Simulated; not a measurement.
**Run report: Hf5S12, single-point calculation (part 2 of 2)**

Hf5S12 (slab, 17 atoms in the cell); DFT PBEsol, scalar-relativistic, plane waves, PAW, no spin polarisation; cutoff 120 eV, 7×3×1 k-mesh, Gaussian smearing of 0.05 eV. The structure derives from a Materials Project entry. It belongs to a series of runs on one base structure; here: cutoff: 120.

Geometry of the input (Å; fractional positions):
```
3.5923  0.0000  0.0000
0.0000  8.6065  0.0000
0.0000  0.0000  27.1267
S  0.0000  0.2906  0.2765
S  0.5000  0.9707  0.3273
Hf 0.5000  0.2613  0.3415
S  0.5000  0.5519  0.3557
S  0.0000  0.2320  0.4066
Hf 0.0000  0.5226  0.4208
S  0.0000  0.8132  0.4350
S  0.5000  0.4934  0.4858
Hf 0.5000  0.7840  0.5000
S  0.5000  0.0746  0.5142
S  0.0000  0.7547  0.5650
Hf 0.0000  0.0453  0.5792
S  0.0000  0.3359  0.5934
S  0.5000  0.0160  0.6443
Hf 0.5000  0.3066  0.6585
S  0.5000  0.5972  0.6727
S  0.0000  0.2773  0.7235
```

**Output, continued**
```
--- Stress (GPa, compression-positive) ---
       -9.619453      -0.000000      -0.000000
       -0.000000      -8.531756      -1.932781
       -0.000000      -1.932781      -6.455995
  P = ⅓ Tr σ = -8.2024 GPa (-82.024 kbar)
--- Band table (eV; the first three rows and the last of 8) ---
  k-point 0: bands = ["-75.1635", "-75.0862", "-75.0099", "-74.5734", "-74.5713", "-42.1649", "-41.6848", "-41.6791", "-41.5163", "-41.4424", "-41.4419", "-41.1300", "-40.8843", "-40.8095", "-40.7351", "-40.5663", "-40.3908", "-40.3139", "-40.2909", "-40.1632", "-40.1418", "-40.0690", "-39.9971", "-39.8043", "-39.7415", "-39.6034", "-39.6018", "-39.5637", "-39.5030", "-39.4114", "-39.3994", "-39.3679", "-39.3029", "-39.2658", "-39.2012", "-39.1466", "-39.1356", "-38.9823", "-38.8693", "-38.7107", "-38.2395", "-38.1754", "-38.1535", "-38.1517", "-38.0849", "-38.0369", "-38.0248", "-37.9817", "-37.8132", "-37.6756", "-37.6668", "-37.5720", "-37.5640", "-37.5228", "-37.1941", "-13.5038", "-13.0351", "-12.6865", "-12.4668", "-12.3811", "-12.1656", "-12.1588", "-11.9883", "-11.5856", "-11.5782", "-11.3647", "-11.3496", "-5.4451", "-5.2993", "-4.8712", "-4.5642", "-4.4488", "-4.3194", "-4.0755", "-3.9656", "-3.9267", "-3.9169", "-3.6914", "-3.6891", "-3.5752", "-3.3022", "-3.2703", "-3.1571", "-2.9365", "-2.5786", "-2.5244", "-2.2505", "-2.0052", "-1.5597", "-1.5086", "-1.3788", "-1.2058", "-1.1820", "-1.1674", "-0.9363", "-0.8218", "-0.7293", "-0.6940", "-0.5770", "-0.4913", "-0.3736", "-0.3007", "-0.1235", "-0.0656", "0.0022", "0.2075", "0.5869", "0.6174", "0.8923", "1.3118", "1.7194", "2.0400", "2.0916", "2.1816", "2.4466", "2.4767", "2.6003", "2.6515", "4.1001", "4.1551", "4.6219", "4.7348"]
  k-point 1: bands = ["-75.2123", "-75.1001", "-74.9085", "-74.5650", "-74.4923", "-42.4066", "-41.8044", "-41.5434", "-41.2473", "-41.0858", "-40.8673", "-40.7796", "-40.4988", "-40.4867", "-40.3994", "-40.3088", "-40.2484", "-40.2352", "-40.1699", "-40.1670", "-40.1343", "-39.9534", "-39.9474", "-39.8924", "-39.7521", "-39.6880", "-39.6375", "-39.5879", "-39.5859", "-39.5084", "-39.4458", "-39.4194", "-39.2716", "-39.2356", "-39.0997", "-39.0400", "-38.9567", "-38.9341", "-38.8979", "-38.5574", "-38.3347", "-38.3332", "-38.2231", "-38.1679", "-38.1511", "-38.1149", "-38.0134", "-37.9322", "-37.9158", "-37.7035", "-37.6336", "-37.6197", "-37.5549", "-37.4253", "-37.4179", "-13.3991", "-13.0608", "-12.7291", "-12.4265", "-12.3424", "-12.2523", "-12.1028", "-12.0209", "-11.5918", "-11.5497", "-11.3648", "-11.3575", "-5.4193", "-5.0398", "-4.7911", "-4.5694", "-4.3391", "-4.2001", "-4.0067", "-3.9058", "-3.8671", "-3.8001", "-3.7087", "-3.6401", "-3.5260", "-3.3214", "-3.2633", "-3.2600", "-3.1656", "-2.7730", "-2.6054", "-2.2773", "-1.9306", "-1.6926", "-1.6406", "-1.5347", "-1.4948", "-1.1931", "-1.1792", "-1.1370", "-0.8421", "-0.8330", "-0.6789", "-0.5911", "-0.4418", "-0.3514", "-0.2595", "-0.1182", "-0.1179", "0.0550", "0.2751", "0.5807", "0.6710", "0.7753", "1.4603", "1.5421", "1.9999", "2.0206", "2.1572", "2.3996", "2.4418", "2.5626", "2.5971", "4.3582", "4.5116", "4.7517", "4.8626"]
  k-point 2: bands = ["-75.4048", "-75.0433", "-74.9554", "-74.5804", "-74.5593", "-41.6068", "-41.5786", "-41.3399", "-41.3228", "-41.2595", "-41.0510", "-41.0378", "-40.8806", "-40.7559", "-40.7064", "-40.5348", "-40.4754", "-40.4401", "-40.4111", "-40.2720", "-40.2152", "-40.0949", "-40.0210", "-40.0128", "-39.9806", "-39.9272", "-39.8088", "-39.7297", "-39.6082", "-39.5640", "-39.5275", "-39.4840", "-39.4816", "-39.4280", "-39.3376", "-39.2877", "-39.2693", "-39.1735", "-38.8910", "-38.7207", "-38.7092", "-38.3989", "-38.3784", "-38.2690", "-38.2265", "-38.2248", "-38.0663", "-38.0318", "-37.7818", "-37.7640", "-37.7509", "-37.6907", "-37.5974", "-37.4304", "-37.2960", "-13.3133", "-12.8930", "-12.5397", "-12.3480", "-12.3479", "-12.1584", "-12.1337", "-12.0213", "-11.5994", "-11.5833", "-11.3138", "-11.3125", "-5.2535", "-5.0704", "-4.6822", "-4.5543", "-4.4401", "-4.3394", "-4.0927", "-3.9355", "-3.9196", "-3.8505", "-3.7293", "-3.5447", "-3.4231", "-3.3925", "-3.3353", "-3.0362", "-2.7805", "-2.7500", "-2.6743", "-2.4693", "-2.3354", "-2.2708", "-2.1346", "-1.9722", "-1.7620", "-1.6944", "-1.4354", "-1.2440", "-1.0976", "-1.0635", "-0.9044", "-0.7008", "-0.7008", "-0.4084", "-0.3520", "-0.2533", "0.4588", "0.6196", "0.7285", "0.8470", "1.0812", "1.5075", "1.5191", "1.6879", "1.7650", "1.9736", "1.9742", "2.2748", "2.4408", "2.4988", "2.5915", "4.1831", "4.1930", "4.2218", "4.2886"]
  k-point 7: bands = ["-75.3671", "-75.1585", "-75.1028", "-74.7543", "-74.6478", "-41.5656", "-41.4339", "-41.2302", "-41.1446", "-41.0442", "-40.9640", "-40.8709", "-40.8350", "-40.7900", "-40.6962", "-40.5456", "-40.4745", "-40.4372", "-40.3986", "-40.3540", "-40.2609", "-40.1465", "-40.1221", "-40.0526", "-40.0250", "-39.9781", "-39.9466", "-39.8963", "-39.7635", "-39.7032", "-39.6199", "-39.4777", "-39.4081", "-39.3444", "-39.3051", "-39.2726", "-39.1816", "-39.1677", "-39.1074", "-38.9965", "-38.7119", "-38.4949", "-38.3846", "-38.3672", "-38.3080", "-38.2474", "-38.2176", "-38.1527", "-38.0776", "-37.9035", "-37.8129", "-37.7545", "-37.6705", "-37.6171", "-37.5442", "-12.4561", "-12.4358", "-12.2737", "-12.2515", "-12.0692", "-12.0408", "-11.9945", "-11.9339", "-11.4153", "-11.4141", "-11.1273", "-11.1179", "-5.4095", "-5.3963", "-4.9728", "-4.8494", "-4.5869", "-4.2769", "-4.1245", "-4.0790", "-3.8348", "-3.7616", "-3.6754", "-3.5773", "-3.4120", "-3.3613", "-3.3356", "-3.2630", "-3.1339", "-3.0355", "-2.9397", "-2.8693", "-2.7790", "-2.6339", "-2.5564", "-2.2929", "-2.2139", "-2.1125", "-2.0166", "-1.8666", "-1.7382", "-1.6503", "-1.4765", "-1.4549", "-1.1425", "-1.0833", "-0.8571", "-0.7907", "0.1934", "0.2593", "0.7556", "1.0364", "1.3818", "1.7318", "1.9011", "1.9862", "2.0961", "2.1246", "2.1349", "2.1837", "2.2301", "2.5129", "2.5247", "4.4863", "4.5794", "4.9186", "5.0313"]
```

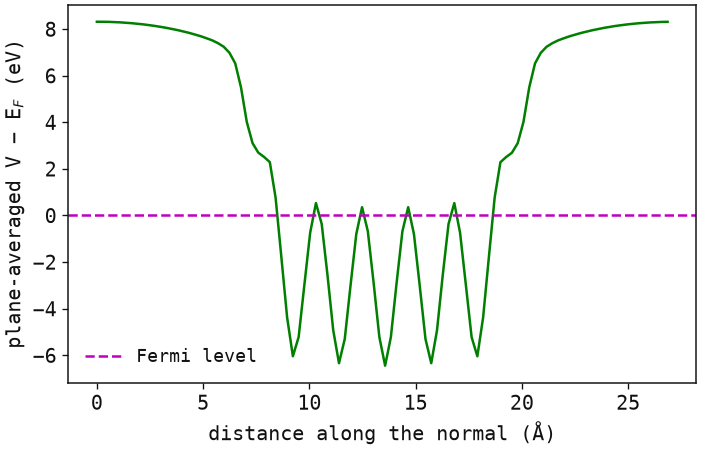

Plane average of the electrostatic potential energy of an electron across the cell, from the Fermi level. The vacuum level lies 8.28 eV above the Fermi level.

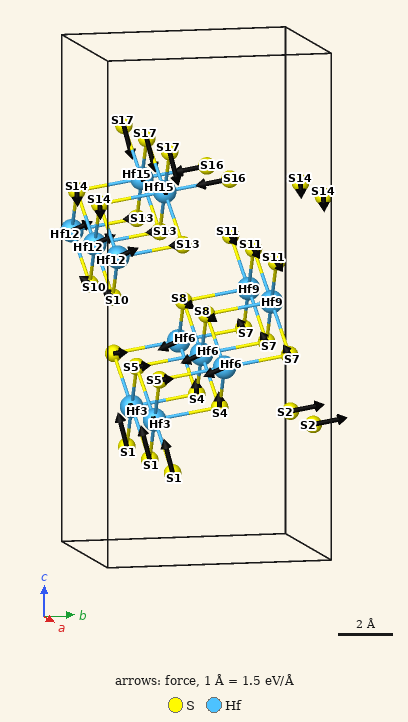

Forces on the atoms as black arrows (ball-and-stick view of the 2 × 1 repeat of the cell, with the vacuum cut short, seen slightly off an axis; atoms are numbered from 1 in the order of the input). The largest act on S1, S17 (2.03 eV/Å); S2, S16 (2.02 eV/Å); Hf6, Hf12 (1.31 eV/Å); S4, S14 (0.92 eV/Å), among others. The geometry is not a stationary point of this energy.

**Summary**

| quantity | value |
| --- | --- |
| outcome | converged |
| electrons treated | 202 |
| free energy | −88036.0166 eV |
| work function, top face | 8.28 eV |
| work function, bottom face | 8.28 eV |
| Fermi energy | −0.583 eV |
| gap on the k-point mesh | none (metallic) |
| work function (upper face) | 8.28 eV |
| largest force (length of the vector) | 2.033 eV/Å |
| wall time | 4.8 s (CPU time 9 s) |
| peak memory | 0.57 GiB |

**Notes**

The program warns: the cutoff is below the recommended one; the density in the vacuum is higher than it should be, so vacuum levels may be off. Spin–orbit coupling is left out, which matters for Hf.

Hardware used: 2 threads of AMD EPYC 9R45 (Zen 5). The host was shared, and the program was a development build.
